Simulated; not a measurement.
The calculation's input:

```
crystal:
  lattice:
    - [4.1964627162, 0.0, 0.0]
    - [0.0, 4.1964627162, 0.0]
    - [0.0, 0.0, 5.6530251736]
  atoms:
    - { symbol: Na, position: [0.0, 0.0, 0.0] }
    - { symbol: La, position: [0.5, 0.5, 0.5] }
    - { symbol: S, position: [0.0, 0.0, 0.5] }
    - { symbol: S, position: [0.5, 0.5, 0.0] }
kpoints:
  mp_grid: { grid: [4, 4, 4] }
  band_path:
    path:
      - [0.0, 0.0, 0.0]
      - [0.0, 0.5, 0.0]
      - [0.5, 0.5, 0.0]
      - [0.0, 0.0, 0.5]
      - [0.0, 0.5, 0.5]
      - [0.5, 0.5, 0.5]
    npoints: 1
hamiltonian:
  xc: hse06
scf:
  occupations: { method: fixed }
  n_extra_bands: 5
output:
  forces: true
  stress: true
  eigenvalues: true
  write_density: true
  write_potential: true
  elf: true
  volumetric_format: npy
```

Launched as:

```sh
dft run input.yaml --threads 2 --pin off --max-ram 2211MiB --backend cpu --events-out ev --progress --plain --runs-dir out
```

Below, planes, directions and counts refer to the conventional cell (a = 4.20 Å, b = 4.20 Å, c = 5.65 Å, α = 90.00°, β = 90.00°, γ = 90.00°).

Space group P4/mmm; a cell that goes back to a database of computed crystals (as listed there, or changed since), not necessarily the ambient phase; started from the database structure prototype, which need not be the ambient phase.

All numbers below come from an electronic-structure code, DFT, HSE06, plane waves, PAW.

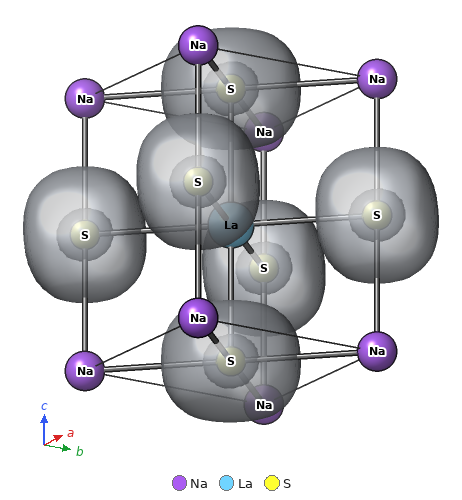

NaLaS2. Isosurface of the ELF at 0.7 (grey), seen at an oblique angle. Core shells and regions of very low density are left out. Sticks mark near contacts.

In a PAW calculation such maps are meaningful between the atoms, not at the nuclei.

Identify the bonds, lone pairs and shells in this picture.

The ELF exceeds this value in two regions wrapped around S (the valence shell of each), counted in one cell of 4 atoms. Regions shared between cells count once. Along the contacts the grid gives the following. Na–S (2.83 Å): the ELF peaks at about 0.90 in the valence shell of S, 0.9 Å from its nucleus, and falls to about 0 next to Na; a closed-shell, largely ionic contact. La–S (2.83 Å): the ELF peaks at about 0.85 in the valence shell of S, 0.9 Å from its nucleus, and drops to about 0.25 between the two atoms (a closed-shell, largely ionic contact).

Run time: the HSE06 single point behind this (4 atoms in its input) took 74 s of wall time on 2 threads of Arm Neoverse V2, with a peak memory of 1.7 GiB. The host was shared, and the program was a development build.
